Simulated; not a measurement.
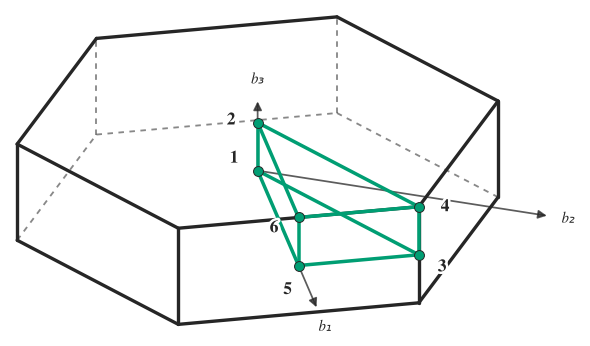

The first Brillouin zone of a primitive hexagonal lattice (hP; extended symbol hP2) is drawn with its special points numbered. Crystal: TaO2, the geometry relaxed with DFT PBE+D3(BJ), scalar-relativistic, plane waves, PAW; the starting structure was generated, so it need not be a known form of this composition. The drawing is computed from the coordinates (standard cell, symmetry found to 0.002 Å).

a = 3.025 Å, b = 3.025 Å, c = 10.297 Å, α = 90.00°, β = 90.00°, γ = 120.00°.

Labels and path follow the convention of Hinuma et al. (2017), as computed by seekpath; the arrows show the directions of the reciprocal primitive vectors b₁, b₂, b₃, in which coordinates are given.

Question: Give the label and coordinates of each numbered point.

Answer:
```
no.  label      coordinates
  1      Γ        (0, 0, 0)
  2      A      (0, 0, 1/2)
  3      K    (1/3, 1/3, 0)
  4      H  (1/3, 1/3, 1/2)
  5      M      (1/2, 0, 0)
  6      L    (1/2, 0, 1/2)
```

Time and hardware: the PBE+D3(BJ) cell relaxation behind this (6 atoms in its input) took 54 s on one thread of Intel Xeon 6975P-C (Granite Rapids), with a peak memory of 0.53 GiB. The host was shared, and the program was a development build.
